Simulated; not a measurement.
## Run report: Ti, geometry relaxation

- system: Ti (slab, 8 atoms in the cell)
- method: DFT, r2SCAN, paw_fr, spin-orbit coupling

The structure derives from an entry of the Crystallography Open Database. The run did not end well. The input holds or restrains some coordinates. Figures and captions count atoms from 1; the log counts them from 0 in places.

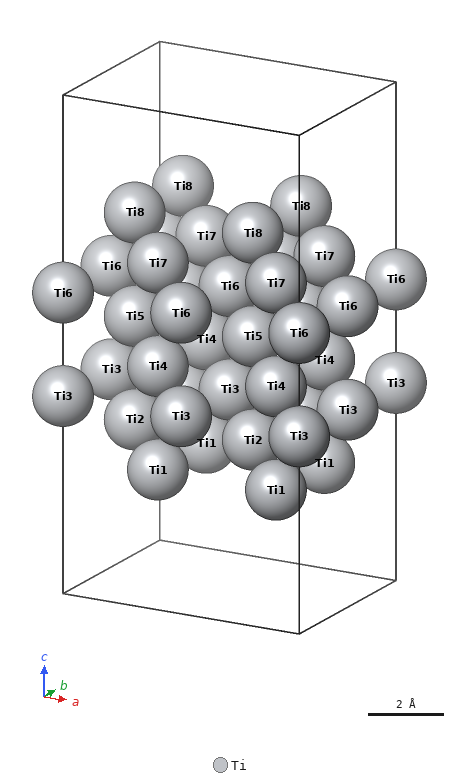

Fig. 1: The input geometry (spheres-only view of the 2 × 2 repeat of the cell, with the vacuum cut short, seen slightly off an axis; atoms are numbered from 1 in the order of the input). An atom can appear more than once, as a periodic image.

### Input file
```yaml
crystal:
  lattice:
    - [4.5987251517, 0.0, 0.0]
    - [-2.2993625758, 3.9826128064, 0.0]
    - [0.0, 0.0, 23.5709758852]
  atoms:
    - { symbol: Ti, position: [0.6666666667, 0.3333333333, 0.3606129861] }
    - { symbol: Ti, position: [0.3333333333, 0.6666666667, 0.4004378472] }
    - { symbol: Ti, position: [0.0, 0.0, 0.4402627083] }
    - { symbol: Ti, position: [0.6666666667, 0.3333333333, 0.4800875694] }
    - { symbol: Ti, position: [0.3333333333, 0.6666666667, 0.5199124306] }
    - { symbol: Ti, position: [0.0, 0.0, 0.5597372917] }
    - { symbol: Ti, position: [0.6666666667, 0.3333333333, 0.5995621528] }
    - { symbol: Ti, position: [0.3333333333, 0.6666666667, 0.6393870139] }
  symmetry: { detect: false }
basis:
  ecutwfc: 500
kpoints:
  mp_grid: { grid: [9, 9, 1] }
hamiltonian:
  xc: r2scan
  pseudopotentials: { kind: paw_fr }
scf:
  occupations: { method: gaussian, width: 0.3 }
output:
  forces: true
  eigenvalues: true
relax:
  adjacent_minimum: "off"
  f_tol: 0.03
  max_steps: 70
  constraints: [{ sites: [0, 1, 2, 3] }]
efield:
  axis: 3
  dipole_correction: true
  ramp_width: 0.04
magnetization:
  noncollinear: true
  spin_orbit: true
```

Machine: 4 threads of Intel Xeon (Granite Rapids), 192 GiB of memory available, shared host.

Run as:
```bash
dft run input.yaml --threads 4 --pin off --max-ram 10240MiB --backend cpu --events-out ev --progress --plain --runs-dir out
```

### Log
```
The last accepted step is kept in [file] (removed where the run ends without a failure and the disk answers)
the start keeps a symmetry that the run doesn't impose, so 4 atoms are moved at random by 1.00e-2 Å, to let the relaxation leave a saddle point. relax.escape_saddle: false keeps them in place
Engine: dft, x86_64-unknown-linux-gnu
Pseudopotentials: kind: paw_fr
Pseudopotential: Ti, paw_fr, valence charge 12, recommended cutoff 500 eV (meta_gga), Ti.paw#standard-fr
Functional definition: r2SCAN
  parameter k0 = 0.174
  parameter k1 = 0.065
  parameter a1 = 4.9479
  exchange = r2scan_x(k0 = k0, k1 = k1, a1 = a1)
  correlation = r2scan_c
non-collinear run that drives no moment, with spin-orbit: no starting moment large enough to seed its density (crystal.atoms[].spin), no starting occupations that ask for one, no magnetisation constraint and no magnetic field, so the semilocal B_xc is pinned to zero
Crystal: 8 atoms, lattice volume = 431.701 Å³
Basis set: ecut = 500 eV, 11071 PW (Γ), exchange–correlation on 144×144×720 points (64 copies of the dense FFT grid, shifted against one another)
Bands: 116, of which v1, the nominal top of the filled ones, is band 96 counted from 1 (95 counted from 0)
Symmetry: 1 space group operations
k-points: 81
Projection manifold: j_resolved (fully-relativistic pseudo-atomic orbitals)
Non-local potential: Ti, projectors of the file, l = 0: 3, l = 1: 4, l = 2: 6, l = 3: 2
PAW form: soft (Blöchl's): semilocal exchange-correlation on the pseudo side does not see the compensation charge
PAW frozen core: Ti, regenerated for the run's functional (the file was generated under x = pbe(κ = 0.804, μ = 0.2195149727645171), c = pbe(β = 0.06672455060314922))
PAW one-centre angular grid: Ti, 590 points (default); XC on 323 of its mesh's 2605 points in the sphere
Initial density: superposition of atomic densities (neutral atoms: chi_scale 0, normalization atom)
Initial wavefunctions: pseudopotential atomic-orbital guess
Functional: x = r2scan, c = r2scan; τ floored in thin density (d = 2e-4 eV/Å³)
SCF iter   1: F=—  HF=-20032.648292 eV  |F-HF|=—  |Δ(HF+E_count)|=         —  Δρ=6.17e-2  dr2=1.47e2  dr2_τ=1.98e-1  dr2_m=1.87e-9 (ungated)  ethr=3.10e-3  |M|=5.21e-6 ∫|m|=2.14e-4 μB  |m|>n=0.0e0 m-floor=0.0e0 τ_xc=0.0e0  β_m=0.30  p=-0.000 e·Å  D=-6.30e-9 V/Å  ΔV_dip=0.00 eV  dr2_dipole=1.00e-3  V_vac-E_F(+/−)=7.85/7.85 eV  ⟨swp⟩=8.1  Hψ=54569  notcnv=0
efield: sawtooth ramp at fractional position 0.9800 (placed from the atoms, in the widest stretch of the axis that holds none; the zero of the levels goes with the place), width 0.0400; the density the first Hamiltonian is built on has a dipole p = -0.000 e·Å; the dipole correction subtracts the counter field D = -6.30e-9 V/Å, which shifts the + side's vacuum level by +0.00 eV against the − side's; the planar-averaged density in the ramp window peaks in size at 3.6e-7 e/Å³
preconditioner: auto → none  [metal: Δε(μ)=0.033 eV  Ē_g=2.940 eV  σ=0.300 eV  W_gap=0.06  n_scr=80 (ndim 8)  ℏωp=10.1 eV  f_vac=0.562  D(μ)=10.79/eV (n_scr^D=80)  sad-step TF]
SCF iter   2: F=—  HF=-20026.613631 eV  |F-HF|=—  |Δ(HF+E_count)|=    6.03e0  Δρ=4.69e-2  dr2=2.00e1  dr2_τ=3.50e-1  dr2_m=1.26e-9 (ungated)  ethr=3.10e-3  |M|=1.20e-5 ∫|m|=1.70e-4 μB  |m|>n=0.0e0 m-floor=0.0e0 τ_xc=0.0e0  β_m=0.30  p=-0.000 e·Å  D=-8.55e-8 V/Å  ΔV_dip=0.00 eV  dr2_dipole=8.22e-4  V_vac-E_F(+/−)=7.95/7.95 eV  ⟨swp⟩=6.5  Hψ=27676  notcnv=0  defer=108  κ⁻¹=1.0e0(r=1)
SCF iter   3: F=—  HF=-20023.212578 eV  |F-HF|=—  |Δ(HF+E_count)|=    3.40e0  Δρ=2.97e-2  dr2=1.74e1  dr2_τ=5.63e-2  dr2_m=1.60e-7 (ungated)  ethr=3.10e-3  |M|=4.10e-5 ∫|m|=1.54e-3 μB  |m|>n=0.0e0 m-floor=0.0e0 τ_xc=0.0e0  β_m=0.30  p=0.015 e·Å  D=6.31e-3 V/Å  ΔV_dip=-0.15 eV  dr2_dipole=1.56e0  V_vac-E_F(+/−)=3.53/3.68 eV  ⟨swp⟩=6.7  Hψ=31803  notcnv=0  defer=16  κ⁻¹=2.1e-1(r=2)
SCF iter   4: F=—  HF=-20044.492472 eV  |F-HF|=—  |Δ(HF+E_count)|=    2.13e1  Δρ=1.39e-1  dr2=1.39e3  dr2_τ=1.09e0  dr2_m=3.95e-8 (ungated)  ethr=3.10e-3  |M|=4.79e-5 ∫|m|=8.17e-4 μB  |m|>n=0.0e0 m-floor=0.0e0 τ_xc=0.0e0  β_m=0.30  p=-0.499 e·Å  D=-2.09e-1 V/Å  ΔV_dip=4.93 eV  dr2_dipole=5.39e2  V_vac-E_F(+/−)=6.81/1.88 eV  ⟨swp⟩=14.5  Hψ=61022  notcnv=3  defer=2  κ⁻¹=1.3e-2(r=3)
SCF iter   5: F=—  HF=-20023.587524 eV  |F-HF|=—  |Δ(HF+E_count)|=    2.09e1  Δρ=3.55e-2  dr2=2.05e1  dr2_τ=9.06e-2  dr2_m=7.06e-8 (ungated)  ethr=3.10e-3  |M|=1.47e-4 ∫|m|=1.51e-3 μB  |m|>n=0.0e0 m-floor=0.0e0 τ_xc=0.0e0  β_m=0.30  p=0.025 e·Å  D=1.03e-2 V/Å  ΔV_dip=-0.24 eV  dr2_dipole=2.60e0  V_vac-E_F(+/−)=4.09/4.33 eV  ⟨swp⟩=7.9  Hψ=40461  notcnv=0  κ⁻¹=1.3e-3(r=4)
SCF iter   6: F=—  HF=-20022.850446 eV  |F-HF|=—  |Δ(HF+E_count)|=   7.37e-1  Δρ=1.43e-2  dr2=4.07e0  dr2_τ=1.12e-2  dr2_m=6.95e-8 (ungated)  ethr=3.10e-3  |M|=9.65e-5 ∫|m|=1.32e-3 μB  |m|>n=0.0e0 m-floor=0.0e0 τ_xc=0.0e0  β_m=0.30  p=0.012 e·Å  D=5.15e-3 V/Å  ΔV_dip=-0.12 eV  dr2_dipole=4.21e-2  V_vac-E_F(+/−)=3.88/4.00 eV  ⟨swp⟩=4.2  Hψ=15992  notcnv=0  defer=4  κ⁻¹=9.8e-5(r=5)
SCF iter   7: F=—  HF=-20022.799147 eV  |F-HF|=—  |Δ(HF+E_count)|=   5.13e-2  Δρ=1.18e-2  dr2=1.35e0  dr2_τ=9.14e-3  dr2_m=4.67e-8 (ungated)  ethr=3.10e-3  |M|=8.40e-5 ∫|m|=1.10e-3 μB  |m|>n=0.0e0 m-floor=0.0e0 τ_xc=0.0e0  β_m=0.30  p=-0.005 e·Å  D=-2.01e-3 V/Å  ΔV_dip=0.05 eV  dr2_dipole=3.08e-2  V_vac-E_F(+/−)=3.64/3.59 eV  ⟨swp⟩=2.2  Hψ=12746  notcnv=0  defer=3  κ⁻¹=3.7e-5(r=6)
SCF iter   8: F=—  HF=-20022.822753 eV  |F-HF|=—  |Δ(HF+E_count)|=   2.36e-2  Δρ=1.18e-2  dr2=3.38e0  dr2_τ=7.57e-3  dr2_m=2.43e-8 (ungated)  ethr=1.41e-3  |M|=3.96e-5 ∫|m|=6.73e-4 μB  |m|>n=0.0e0 m-floor=0.0e0 τ_xc=0.0e0  β_m=0.50  p=0.009 e·Å  D=3.96e-3 V/Å  ΔV_dip=-0.09 eV  dr2_dipole=3.01e-1  V_vac-E_F(+/−)=3.29/3.39 eV  ⟨swp⟩=2.4  Hψ=13834  notcnv=0  κ⁻¹=3.4e-5(r=7)
SCF iter   9: F=—  HF=-20022.769460 eV  |F-HF|=—  |Δ(HF+E_count)|=   5.33e-2  Δρ=6.38e-3  dr2=6.80e-1  dr2_τ=2.35e-3  dr2_m=4.78e-8 (ungated)  ethr=1.41e-3  |M|=2.30e-5 ∫|m|=7.08e-4 μB  |m|>n=0.0e0 m-floor=0.0e0 τ_xc=0.0e0  β_m=0.33  p=0.000 e·Å  D=7.92e-5 V/Å  ΔV_dip=-0.00 eV  dr2_dipole=9.10e-3  V_vac-E_F(+/−)=3.42/3.42 eV  ⟨swp⟩=1.5  Hψ=10026  notcnv=0  κ⁻¹=1.1e-5(r=8)
```

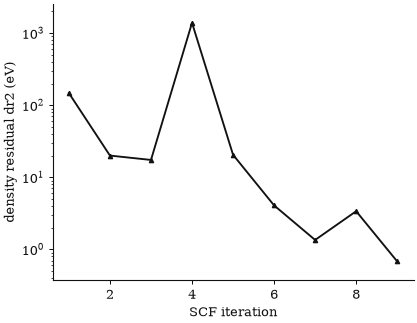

Fig. 2: Convergence of the self-consistent field: density residual dr2 against the SCF iteration. The run ended after 9 iterations.

### Outcome

- outcome: stopped at the time limit
- wall time: 6.5 min (CPU time 25 min)
- peak memory: 9.4 GiB

Settings noted for this run: crystal.symmetry set to {"detect": false}; hamiltonian.pseudopotentials set to {"kind": "paw_fr"}; magnetization set to {"noncollinear": true, "spin_orbit": true}; scf.occupations.width set to 0.3 (from 0.1). The run was cut off by its time limit, so the output is incomplete.
